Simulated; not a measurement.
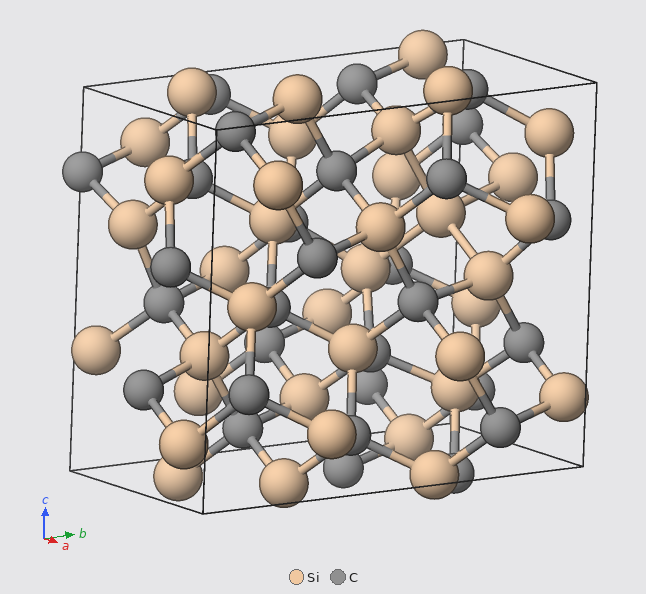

The figure gives a ball-and-stick picture of the atoms, viewed slightly off an axis. Thin lines show the simulation cell, with boundary atoms drawn in all their periodic places.

Bonds shown: C–Si up to 2.17 Å, Si–Si up to 2.58 Å (cut-off distances).

The composition is Si25C23.

Question: What is C bonded to?

Answer: Each C has four Si in a tetrahedral arrangement.

Question: What is the topology of the bonding, in broad terms?

Answer: The bonds build a three-dimensional framework.

Origin of the cell: a structure listed in the Materials Project, repeated into a supercell with a point defect put in. The atoms were relaxed in a fixed cell with DFT PBE, scalar-relativistic, plane waves, PAW.

Run time: a run of the PBE relaxation behind this (48 atoms in its input) took 50 s on 4 threads of Arm Neoverse V1, with a peak memory of 1.6 GiB. The host was shared, so the time is rough. The program was a development build.
